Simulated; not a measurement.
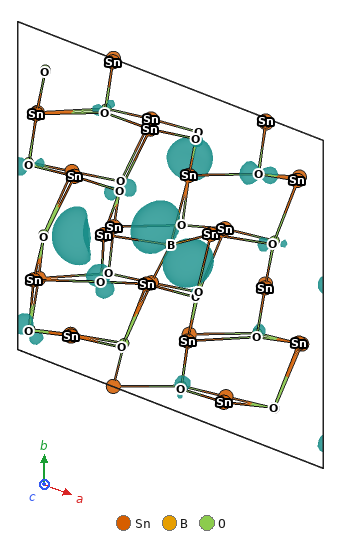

B on an oxygen site in SnO (64-site supercell, relaxed). Spin density (up less down): teal surfaces at +0.02, none at −0.02 e/Å³, in the supercell (defect at the centre) seen along the c axis.

Host space group Pmn2_1; k mesh 1×1×1 (Γ alone, too coarse to place levels well against the band edges), Gaussian smearing of 0.05 eV; spin-polarised. The B atom has relaxed 1.3 Å away from where it was put; distances are from its end position. The host cell comes from a database of computed structures, not from a measurement. The defect started at one place with small seeded moments; other sites and spin states weren't tried.

Method: DFT PBE, scalar-relativistic, plane waves, PAW.

In a PAW calculation such maps are meaningful between the atoms, not at the nuclei.

How large is the moment, and where does it sit?

The supercell carries 1.0 μB.
The unpaired spin is localised: about 70 % of it stands above the even share that like atoms far from the site hold, and about 50 % lies on the five atoms within 2.5 Å of the site, out of 64. The largest shares are on the B atom at the site (25 %), one Sn atom 2.4 Å from the site (15 %) and one Sn atom 2.4 Å from the site (10 %).
Shares are sums over atomic cells sized by the Bader volumes, so neighbours' cells catch the tails of the central atom's orbitals, and their own moments can be near zero or opposite.

Run times: 2.5 min (neutral defect) and 6.8 s (perfect supercell), on 8 threads of Intel(R) Xeon(R) Platinum 8259CL CPU @ 2.50GHz (Skylake/Cascade Lake), with other jobs on the host.
